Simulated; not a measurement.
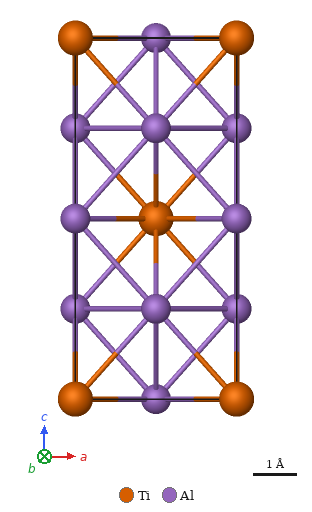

This is the input geometry for a relaxation of crystalline TiAl₃ (set up in I4/mmm). The picture is a ball-and-stick view of the conventional cell (2 times the calculation's cell), seen along the b axis. Lengths and directions refer to the drawn axes.

These are results of DFT LDA, scalar-relativistic, plane waves, PAW, not measurements.

Input
```yaml
crystal:
  lattice:
    - [-1.9111067713, 1.9111067713, 4.2806687947]
    - [1.9111067713, -1.9111067713, 4.2806687947]
    - [1.9111067713, 1.9111067713, -4.2806687947]
  atoms:
    - { symbol: Ti, position: [0.0, 0.0, 0.0] }
    - { symbol: Al, position: [0.5, 0.5, 0.0] }
    - { symbol: Al, position: [0.75, 0.25, 0.5] }
    - { symbol: Al, position: [0.25, 0.75, 0.5] }
basis:
  ecutwfc: 420
kpoints:
  mp_grid: { grid: [16, 16, 16] }
hamiltonian:
  xc: lda
scf:
  occupations: { method: gaussian, width: 0.1 }
output:
  forces: true
  stress: true
  eigenvalues: true
  write_density: true
  write_potential: true
  elf: true
  volumetric_format: npy
relax:
  adjacent_minimum: "off"
  f_tol: 0.005
  max_steps: 80
  cell: { stress_tol: 0.05 }
```

Command:
```bash
dft run input.yaml --threads 1 --pin off --max-ram 3072MiB --backend cpu --events-out ev --progress --plain --runs-dir out
```

Where does the relaxation end?

The energy falls by 5.5 meV per atom in 3 accepted moves (4 points after the start). All forces vanish by symmetry, so only the cell relaxes. Pressure: −3.49 GPa at the start and −0.03 GPa at the end. The SCF was repeated once at an unchanged geometry on a basis and grid sized afresh for the cell, which shifted the energy by 0.2 meV per atom at most. No atom moves by more than 0.005 Å relative to the cell. The drawn cell changes as follows: a = b 3.822 → 3.779 Å (−1.1 %), c 8.561 → 8.485 Å (−0.9 %); the volume changes by −3.1 %. Near-neighbour distances that change, for instance: Ti1–Al2 2.703 → 2.672 Å, Al3–Al4 2.703 → 2.672 Å, Ti1–Al3 2.869 → 2.841 Å, Al2–Al3 2.869 → 2.841 Å. The space group stays I4/mmm (No. 139).

The end point in the same view:

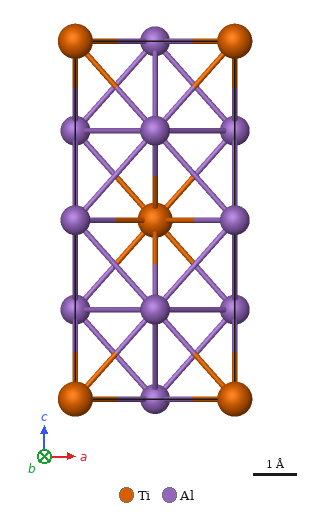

Timing: the LDA cell relaxation behind this (4 atoms in its input) took 4.1 min of wall time on one thread of Intel Xeon at 2.5 GHz (Skylake/Cascade Lake), with a peak memory of 0.6 GiB. The host was shared, so the time is rough. The program was a development build.
